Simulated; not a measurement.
# Run report: In23GaP24 (charge −1), geometry relaxation (part 3 of 3)

In23GaP24 (defect cell, 48 atoms in the cell, total charge −1); DFT PBE, scalar-relativistic, plane waves, PAW, spin-polarised; cutoff 420 eV, 2×2×2 k-mesh, Gaussian smearing of 0.01 eV, collinear spins. The structure derives from a Materials Project entry. It belongs to a series of runs on one base structure; here: Ga on a In site (b), charge -1, atoms relaxed at the host's cell.

Output, continued:
```
--- Relaxed structure (2 steps of the walk, 2 accepted, 0 SCFs on fresh bases) ---
  F+E_penalty+E_count = -150673.56043700 eV   max|allowed force component| = 2.225e-2 eV/Å
  atoms:
    - { symbol: Ga, position: [0.4997264561062303, 0.3330597894395636, 0.666393122772897] }
    - { symbol: In, position: [0.16694867114045497, 1.0002820044737883, 0.3336153378071216] }
    - { symbol: In, position: [0.33540491329335065, 0.16872310566468085, 0.9979619926049135] }
    - { symbol: In, position: [0.8312953259382467, 0.1687382466266839, 0.5020564389980142] }
    - { symbol: In, position: [0.3353897723313476, 0.6646286592715801, 0.5020715799600173] }
    - { symbol: In, position: [0.9993933693456583, 0.3332380853170024, 0.1676172079676903] }
    - { symbol: In, position: [0.6645813997161139, 1.002341286556769, 0.8313664198455806] }
    - { symbol: In, position: [0.49990475198366907, 0.834283874634357, 0.16606003601232472] }
    - { symbol: In, position: [0.16900795322343531, 0.4980330865122473, 0.8312480663827804] }
    - { symbol: In, position: [1.0009505413010233, 0.8327267026789912, 0.6665714186503355] }
    - { symbol: In, position: [0.664699753178914, 0.49791473304944706, 0.33567461989010183] }
    - { symbol: In, position: [0.8344457449575166, 0.6677790782908497, 1.001112411624183] }
    - { symbol: In, position: [0.8298216166502178, 0.4984700183502407, 0.6666027437707118] }
    - { symbol: In, position: [0.5004459426502206, 0.1683763628385344, 0.3363099978253727] }
    - { symbol: In, position: [0.6651366850169074, 0.33326941043737834, 0.9964882833168844] }
    - { symbol: In, position: [0.16964333115870597, 0.333779275983554, 0.5017096961718678] }
    - { symbol: In, position: [0.667170890845479, 0.8335552501358643, 0.499931877663946] }
    - { symbol: In, position: [0.3332652109972792, 0.5005042241788124, 0.16688858346919747] }
    - { symbol: In, position: [1.0002219168025306, 0.1665985443306125, 0.8338375575121457] }
    - { symbol: In, position: [0.83319378246014, 1.0006146485195104, 0.16662549134570181] }
    - { symbol: In, position: [0.4999360771040451, 0.6631549499835512, 0.8318033516835739] }
    - { symbol: In, position: [0.33504302950520093, 1.0029766644920395, 0.6671126093168872] }
    - { symbol: In, position: [0.9999588246790353, 0.6665271157934732, 0.3339479818528438] }
    - { symbol: In, position: [0.167281315186177, 0.8332921580123686, 0.9998604491268066] }
    - { symbol: P, position: [0.3814867677831493, 0.21482010111648278, 0.5481534344498161] }
    - { symbol: P, position: [0.0415036298544858, 0.8748369631878192, 0.20817029652115254] }
    - { symbol: P, position: [0.20857855949899204, 0.041995771958286465, 0.8754017106302414] }
    - { symbol: P, position: [0.7087350439635747, 0.04191189283232538, 0.3753291052916198] }
    - { symbol: P, position: [0.20866243862495315, 0.5420683772969079, 0.3752452261656587] }
    - { symbol: P, position: [0.8736764998269784, 0.20874971394037287, 0.04115915157377725] }
    - { symbol: P, position: [0.5409625599165702, 0.8731243283854471, 0.708011384913864] }
    - { symbol: P, position: [0.37541638060703947, 0.707825818240444, 0.04034316649364489] }
    - { symbol: P, position: [0.03979099505211375, 0.3746780515805308, 0.7076292265832368] }
    - { symbol: P, position: [0.8744924849071106, 0.7070098331603116, 0.542083047273706] }
    - { symbol: P, position: [0.5413447182471973, 0.3742958932499035, 0.2064576617187804] }
    - { symbol: P, position: [0.7091481796087994, 0.5424815129421325, 0.875814846275466] }
    - { symbol: P, position: [0.6959600960941177, 0.3724699514217751, 0.5482866568848849] }
    - { symbol: P, position: [0.3757390013705896, 0.04375441467850413, 0.20814490541088596] }
    - { symbol: P, position: [0.5391366180884419, 0.21495332355155145, 0.8626267627607844] }
    - { symbol: P, position: [0.04147823874421927, 0.20907233470392306, 0.37708774801183753] }
    - { symbol: P, position: [0.5418535074455334, 0.7082841163230229, 0.37426645035791795] }
    - { symbol: P, position: [0.20759978369125154, 0.375186840778867, 0.041617449656356414] }
    - { symbol: P, position: [0.87495078298969, 0.04093311702458491, 0.7085201741122003] }
    - { symbol: P, position: [0.7075586064537123, 0.8769414748546059, 0.04006728520825409] }
    - { symbol: P, position: [0.38161999021821835, 0.5292934294274511, 0.7058032847551083] }
    - { symbol: P, position: [0.2104210813451708, 0.8748115720775527, 0.5424056680372564] }
    - { symbol: P, position: [0.8734006185415875, 0.5408919397870456, 0.2102748081879391] }
    - { symbol: P, position: [0.043608141521272514, 0.7067339518749207, 0.8742252731203788] }
--- Löwdin populations: 48 sites ---
  site symbol       q [e]    m [muB]
     0     Ga     12.9440     0.0000
     1     In     12.7206    -0.0000
     2     In     12.7154     0.0000
     3     In     12.7154     0.0000
     4     In     12.7154     0.0000
     5     In     12.7139    -0.0000
     6     In     12.7146     0.0000
     7     In     12.7139    -0.0000
     8     In     12.7146     0.0000
     9     In     12.7139    -0.0000
    10     In     12.7146     0.0000
    11     In     12.7176    -0.0000
    12     In     12.7164     0.0000
    13     In     12.7177     0.0000
    14     In     12.7164     0.0000
    15     In     12.7177     0.0000
    16     In     12.7177     0.0000
    17     In     12.7177     0.0000
    18     In     12.7177     0.0000
    19     In     12.7173    -0.0000
    20     In     12.7164     0.0000
    21     In     12.7177     0.0000
    22     In     12.7173    -0.0000
    23     In     12.7173    -0.0000
    24      P      5.2241    -0.0000
    25      P      5.2831     0.0000
    26      P      5.2832     0.0000
    27      P      5.2832     0.0000
    28      P      5.2832     0.0000
    29      P      5.2824     0.0000
    30      P      5.2831     0.0000
    31      P      5.2824     0.0000
    32      P      5.2831     0.0000
    33      P      5.2824     0.0000
    34      P      5.2831     0.0000
    35      P      5.2809    -0.0000
    36      P      5.2208    -0.0000
    37      P      5.2818     0.0000
    38      P      5.2208    -0.0000
    39      P      5.2818     0.0000
    40      P      5.2824    -0.0000
    41      P      5.2824    -0.0000
    42      P      5.2824    -0.0000
    43      P      5.2820     0.0000
    44      P      5.2208    -0.0000
    45      P      5.2818     0.0000
    46      P      5.2820     0.0000
    47      P      5.2820     0.0000
  spilling = 0.002410 (of n_electrons = 433.000000)
```

File populations.tsv:
```
# site	symbol	l	j	q_up	q_dn
# orbitals = lowdin
# n_electrons = 433.000000
# spilling = 0.002410
0	Ga	0_4S	-	0.569166	0.569166
0	Ga	1_4P	-	0.908648	0.908648
0	Ga	2_3D	-	4.994187	4.994187
1	In	0_5S	-	0.540215	0.540216
1	In	1_5P	-	0.828828	0.828828
1	In	2_4D	-	4.991238	4.991238
2	In	0_5S	-	0.537826	0.537826
2	In	1_5P	-	0.828609	0.828609
2	In	2_4D	-	4.991241	4.991241
3	In	0_5S	-	0.537826	0.537826
3	In	1_5P	-	0.828609	0.828609
3	In	2_4D	-	4.991241	4.991241
4	In	0_5S	-	0.537826	0.537826
4	In	1_5P	-	0.828609	0.828609
4	In	2_4D	-	4.991241	4.991241
5	In	0_5S	-	0.535790	0.535790
5	In	1_5P	-	0.830035	0.830035
5	In	2_4D	-	4.991134	4.991134
6	In	0_5S	-	0.537607	0.537607
6	In	1_5P	-	0.828466	0.828466
6	In	2_4D	-	4.991220	4.991220
7	In	0_5S	-	0.535790	0.535790
7	In	1_5P	-	0.830035	0.830035
7	In	2_4D	-	4.991134	4.991134
8	In	0_5S	-	0.537607	0.537607
8	In	1_5P	-	0.828466	0.828466
8	In	2_4D	-	4.991220	4.991220
9	In	0_5S	-	0.535790	0.535790
9	In	1_5P	-	0.830035	0.830035
9	In	2_4D	-	4.991134	4.991134
10	In	0_5S	-	0.537607	0.537607
10	In	1_5P	-	0.828466	0.828466
10	In	2_4D	-	4.991220	4.991220
11	In	0_5S	-	0.540159	0.540159
11	In	1_5P	-	0.827422	0.827422
11	In	2_4D	-	4.991194	4.991194
12	In	0_5S	-	0.538169	0.538169
12	In	1_5P	-	0.828899	0.828899
12	In	2_4D	-	4.991150	4.991150
13	In	0_5S	-	0.537769	0.537769
13	In	1_5P	-	0.829870	0.829870
13	In	2_4D	-	4.991191	4.991191
14	In	0_5S	-	0.538169	0.538169
14	In	1_5P	-	0.828899	0.828899
14	In	2_4D	-	4.991150	4.991150
15	In	0_5S	-	0.537769	0.537769
15	In	1_5P	-	0.829870	0.829870
15	In	2_4D	-	4.991191	4.991191
16	In	0_5S	-	0.535355	0.535355
16	In	1_5P	-	0.832511	0.832511
16	In	2_4D	-	4.990983	4.990983
17	In	0_5S	-	0.535355	0.535355
17	In	1_5P	-	0.832511	0.832511
17	In	2_4D	-	4.990983	4.990983
18	In	0_5S	-	0.535355	0.535355
18	In	1_5P	-	0.832511	0.832511
18	In	2_4D	-	4.990983	4.990983
19	In	0_5S	-	0.535332	0.535332
19	In	1_5P	-	0.832329	0.832329
19	In	2_4D	-	4.991000	4.991000
20	In	0_5S	-	0.538169	0.538169
20	In	1_5P	-	0.828899	0.828899
20	In	2_4D	-	4.991150	4.991150
21	In	0_5S	-	0.537769	0.537769
21	In	1_5P	-	0.829870	0.829870
21	In	2_4D	-	4.991191	4.991191
22	In	0_5S	-	0.535332	0.535332
22	In	1_5P	-	0.832329	0.832329
22	In	2_4D	-	4.991000	4.991000
23	In	0_5S	-	0.535332	0.535332
23	In	1_5P	-	0.832329	0.832329
23	In	2_4D	-	4.991000	4.991000
24	P	0_3S	-	0.720171	0.720171
24	P	1_3P	-	1.891875	1.891876
25	P	0_3S	-	0.723361	0.723361
25	P	1_3P	-	1.918165	1.918165
26	P	0_3S	-	0.722239	0.722239
26	P	1_3P	-	1.919371	1.919371
27	P	0_3S	-	0.722239	0.722239
27	P	1_3P	-	1.919371	1.919371
28	P	0_3S	-	0.722239	0.722239
28	P	1_3P	-	1.919371	1.919371
29	P	0_3S	-	0.722943	0.722943
29	P	1_3P	-	1.918255	1.918255
30	P	0_3S	-	0.722920	0.722920
30	P	1_3P	-	1.918649	1.918649
31	P	0_3S	-	0.722943	0.722943
31	P	1_3P	-	1.918255	1.918255
32	P	0_3S	-	0.722920	0.722920
32	P	1_3P	-	1.918649	1.918649
33	P	0_3S	-	0.722943	0.722943
33	P	1_3P	-	1.918255	1.918255
34	P	0_3S	-	0.722920	0.722920
34	P	1_3P	-	1.918649	1.918649
35	P	0_3S	-	0.720674	0.720674
35	P	1_3P	-	1.919800	1.919800
36	P	0_3S	-	0.720851	0.720851
36	P	1_3P	-	1.889541	1.889542
37	P	0_3S	-	0.726016	0.726016
37	P	1_3P	-	1.914896	1.914896
38	P	0_3S	-	0.720851	0.720851
38	P	1_3P	-	1.889541	1.889542
39	P	0_3S	-	0.726016	0.726016
39	P	1_3P	-	1.914896	1.914896
40	P	0_3S	-	0.720900	0.720900
40	P	1_3P	-	1.920281	1.920281
41	P	0_3S	-	0.720900	0.720900
41	P	1_3P	-	1.920281	1.920281
42	P	0_3S	-	0.720900	0.720900
42	P	1_3P	-	1.920281	1.920281
43	P	0_3S	-	0.724087	0.724087
43	P	1_3P	-	1.916915	1.916915
44	P	0_3S	-	0.720851	0.720851
44	P	1_3P	-	1.889541	1.889542
45	P	0_3S	-	0.726016	0.726016
45	P	1_3P	-	1.914896	1.914896
46	P	0_3S	-	0.724087	0.724087
46	P	1_3P	-	1.916915	1.916915
47	P	0_3S	-	0.724087	0.724087
47	P	1_3P	-	1.916915	1.916915
```

Trajectory as extended XYZ (Å, eV, eV/Å), 2 frames, from step=1 to step=2:
```
48
Lattice="-8.4126 0.0000 -6.9051 4.2063 7.2855 -6.9051 4.2063 -7.2855 -6.9051" Properties=species:S:1:pos:R:3:forces:R:3 step=1 energy=-150673.55690
Ga    0.0000   -2.4285  -10.3506    0.0000   0.0000  -0.0670
In    4.2063    4.8570  -10.3553    0.0000   0.0000  -0.0535
In    2.0896   -6.0387  -10.3681   -0.0168  -0.0086  -0.0408
In   -4.1714   -2.4330  -10.3681    0.0010   0.0189  -0.0408
In    2.0818    1.1863  -10.3681    0.0158  -0.0103  -0.0408
In   -6.3005    1.2068  -10.3577    0.0132  -0.0052  -0.0377
In    2.1184    1.2484  -17.2483    0.0166  -0.0105  -0.0377
In    0.0020    4.8685  -10.3577   -0.0021   0.0140  -0.0377
In    4.1691   -2.4324  -10.3432    0.0008   0.0196  -0.0377
In   -2.1141    1.2103  -17.2628   -0.0111  -0.0088  -0.0377
In   -2.0812    1.1840  -10.3432   -0.0174  -0.0091  -0.0377
In    0.0000   -2.4285  -17.2783    0.0000   0.0000  -0.0598
In   -2.0798   -1.2250  -13.7725   -0.0028   0.0002  -0.0383
In   -2.0863   -1.2238   -6.9355   -0.0016   0.0015  -0.0426
In   -0.0024   -4.8314  -13.7725    0.0012  -0.0025  -0.0383
In    2.0865   -1.2240   -6.9355    0.0021   0.0006  -0.0426
In   -0.0038    2.4298  -13.8114    0.0003   0.0009  -0.0521
In    0.0030    2.4312   -6.9064    0.0006  -0.0007  -0.0521
In   -4.2055   -4.8610  -13.8114   -0.0009  -0.0002  -0.0521
In   -2.0990    6.0766  -13.8096   -0.0004  -0.0010  -0.0422
In    2.0822   -1.2291  -13.7725    0.0016   0.0023  -0.0383
In    4.2061    2.4478  -13.8405   -0.0005  -0.0021  -0.0426
In   -4.2037    2.4222  -13.8096   -0.0006   0.0008  -0.0422
In    6.3026   -1.2133  -13.8096    0.0011   0.0001  -0.0422
P     0.0000   -2.4285   -7.9057    0.0000   0.0000   0.0513
P     4.2063    4.8570   -7.7650    0.0000   0.0000   0.0432
P     2.1033   -6.0715   -7.7774    0.0059   0.0028   0.0412
P    -4.2066   -2.4285   -7.7774   -0.0005  -0.0066   0.0412
P     2.1032    1.2145   -7.7774   -0.0054   0.0037   0.0412
P    -6.2970    1.2207   -7.7631   -0.0089   0.0025   0.0414
P     2.1010    1.2021  -14.6564   -0.0068   0.0066   0.0385
P    -0.0118    4.8645   -7.7631    0.0022  -0.0090   0.0414
P     4.2178   -2.4243   -7.7514   -0.0023  -0.0091   0.0385
P    -2.1037    1.2003  -14.6682    0.0066   0.0064   0.0414
P    -2.1126    1.2221   -7.7514    0.0091   0.0026   0.0385
P     0.0000   -2.4285  -14.6925    0.0000   0.0000   0.0494
P    -1.9825   -1.2808  -11.1684    0.0079  -0.0046   0.0515
P    -2.0999   -1.1964   -4.3356   -0.0018   0.0001   0.0426
P    -0.0027   -4.7192  -11.1684    0.0000   0.0091   0.0515
P     2.1169   -1.2260   -4.3356    0.0010   0.0016   0.0426
P    -0.0046    2.4360  -11.2216   -0.0005  -0.0017   0.0402
P     0.0088    2.4287   -4.3166   -0.0012   0.0013   0.0402
P    -4.2105   -4.8647  -11.2216    0.0017   0.0004   0.0402
P    -2.0972    6.0982  -11.2214    0.0057   0.0007   0.0480
P     1.9852   -1.2855  -11.1684   -0.0079  -0.0046   0.0515
P     4.1892    2.4224  -11.2407    0.0009  -0.0016   0.0426
P    -4.1859    2.4098  -11.2214   -0.0022  -0.0053   0.0480
P     6.2831   -1.2226  -11.2214   -0.0035   0.0046   0.0480
48
Lattice="-8.4126 0.0000 -6.9051 4.2063 7.2855 -6.9051 4.2063 -7.2855 -6.9051" Properties=species:S:1:pos:R:3:forces:R:3 step=2 energy=-150673.56044
Ga    0.0000   -2.4285  -10.3519    0.0000   0.0000  -0.0223
In    4.2063    4.8570  -10.3634    0.0000   0.0000   0.0057
In    2.0858   -6.0414  -10.3720    0.0083   0.0036   0.0032
In   -4.1718   -2.4284  -10.3720   -0.0010  -0.0090   0.0032
In    2.0860    1.1843  -10.3720   -0.0073   0.0054   0.0032
In   -6.3007    1.2066  -10.3593   -0.0096   0.0042   0.0040
In    2.1223    1.2456  -17.2508   -0.0077   0.0042   0.0023
In    0.0022    4.8683  -10.3593    0.0012  -0.0104   0.0040
In    4.1695   -2.4276  -10.3458    0.0002  -0.0088   0.0023
In   -2.1141    1.2105  -17.2643    0.0084   0.0062   0.0040
In   -2.0855    1.1820  -10.3458    0.0075   0.0045   0.0023
In    0.0000   -2.4285  -17.2857    0.0000   0.0000   0.0104
In   -2.0803   -1.2249  -13.7748    0.0023  -0.0007   0.0029
In   -2.0872   -1.2235   -6.9405   -0.0024   0.0002   0.0035
In   -0.0022   -4.8319  -13.7748   -0.0005   0.0023   0.0029
In    2.0872   -1.2235   -6.9405    0.0014   0.0019   0.0035
In   -0.0036    2.4306  -13.8146   -0.0006   0.0014   0.0106
In    0.0036    2.4306   -6.9096    0.0015  -0.0002   0.0106
In   -4.2063   -4.8612  -13.8146   -0.0009  -0.0012   0.0106
In   -2.0996    6.0760  -13.8131    0.0010   0.0003   0.0026
In    2.0825   -1.2287  -13.7748   -0.0018  -0.0016   0.0029
In    4.2063    2.4469  -13.8455    0.0010  -0.0021   0.0035
In   -4.2039    2.4230  -13.8131   -0.0002  -0.0011   0.0026
In    6.3035   -1.2135  -13.8131   -0.0008   0.0007   0.0026
P     0.0000   -2.4285   -7.9026    0.0000   0.0000   0.0161
P     4.2063    4.8570   -7.7648    0.0000   0.0000   0.0021
P     2.1041   -6.0718   -7.7749   -0.0024  -0.0011  -0.0029
P    -4.2072   -2.4291   -7.7749    0.0003   0.0026  -0.0029
P     2.1031    1.2154   -7.7749    0.0021  -0.0016  -0.0029
P    -6.2987    1.2210   -7.7584    0.0043  -0.0016  -0.0050
P     2.0998    1.2029  -14.6532    0.0030  -0.0026  -0.0018
P    -0.0112    4.8629   -7.7584   -0.0008   0.0045  -0.0050
P     4.2177   -2.4257   -7.7481    0.0007   0.0039  -0.0018
P    -2.1027    1.2016  -14.6635   -0.0035  -0.0029  -0.0050
P    -2.1113    1.2228   -7.7481   -0.0037  -0.0013  -0.0018
P     0.0000   -2.4285  -14.6901    0.0000   0.0000  -0.0021
P    -1.9818   -1.2809  -11.1635    0.0055  -0.0033  -0.0051
P    -2.1014   -1.1977   -4.3339   -0.0004   0.0026  -0.0037
P    -0.0029   -4.7186  -11.1635    0.0001   0.0064  -0.0051
P     2.1166   -1.2241   -4.3339    0.0025  -0.0009  -0.0037
P    -0.0049    2.4335  -11.2166    0.0007   0.0040  -0.0075
P     0.0067    2.4302   -4.3115    0.0031  -0.0026  -0.0075
P    -4.2082   -4.8637  -11.2166   -0.0038  -0.0014  -0.0075
P    -2.0952    6.0970  -11.2177   -0.0020   0.0015  -0.0064
P     1.9848   -1.2860  -11.1635   -0.0056  -0.0031  -0.0051
P     4.1910    2.4217  -11.2389   -0.0020  -0.0017  -0.0037
P    -4.1879    2.4087  -11.2177    0.0023   0.0010  -0.0064
P     6.2831   -1.2203  -11.2177   -0.0002  -0.0025  -0.0064
```

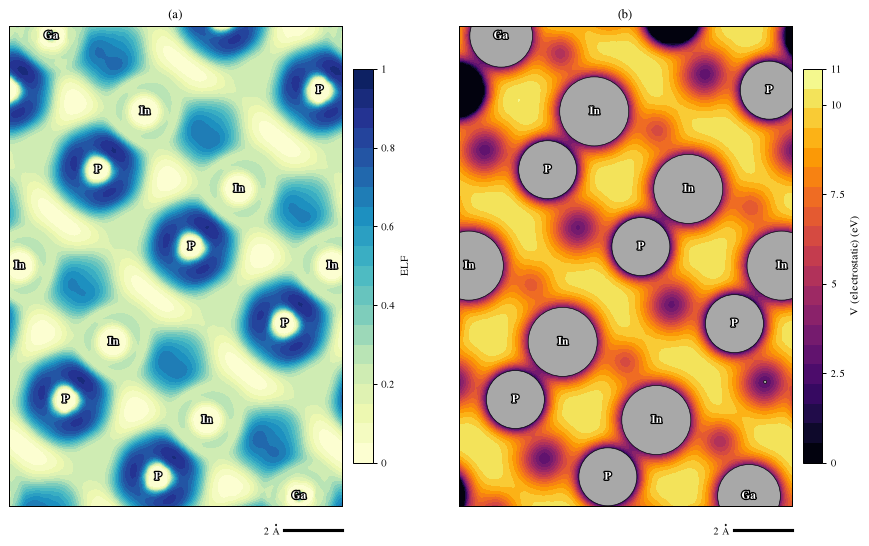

Fig. 1: (a) electron localisation function; (b) electrostatic potential energy of an electron on the (101̄) plane of the calculation cell. Grey discs, where drawn, cover atomic cores. The plane passes through Ga, In and P nuclei. In–P (2.60 Å): the ELF is about 0.55 at the midpoint. The strong features right at Ga lie inside the PAW spheres (semicore, d or f shells) and say nothing about bonding. Outside the cores the potential energy rises away from the atoms and is highest about 2.2 Å from the nearest atoms; outside the discs it spans about 10 eV, and its zero is arbitrary. The fields are those of the smooth PAW valence density.

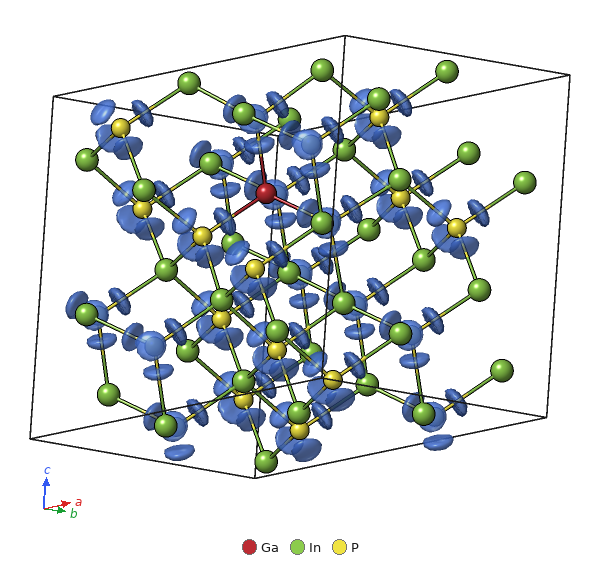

Fig. 2: Isosurface of the ELF at 0.85 (blue), seen at an oblique angle. Only the valence region is drawn (cores and ρ < 0.01 e/Å³ removed). Sticks mark near contacts. The outline is the calculation cell. The ELF exceeds this value in four lobes of the valence shell of P pointing towards Ga and 92 lobes of the valence shell of P pointing towards In, counted in one cell of 48 atoms. Along the contacts the grid gives the following. Ga–P (2.43 Å): the ELF is about 0.75 at the midpoint. In–P (2.57 Å): the ELF is about 0.55 at the midpoint.

Timing: a run of the PBE relaxation behind this (48 atoms in its input) took 4 min on 4 threads of Arm Neoverse V1, with a peak memory of 3.7 GiB. Launch command: `dft run input.yaml --threads 4 --pin off --max-ram 6144MiB --backend cpu --events-out ev --progress --plain --runs-dir out`. The machine was shared, and the program was a development build.
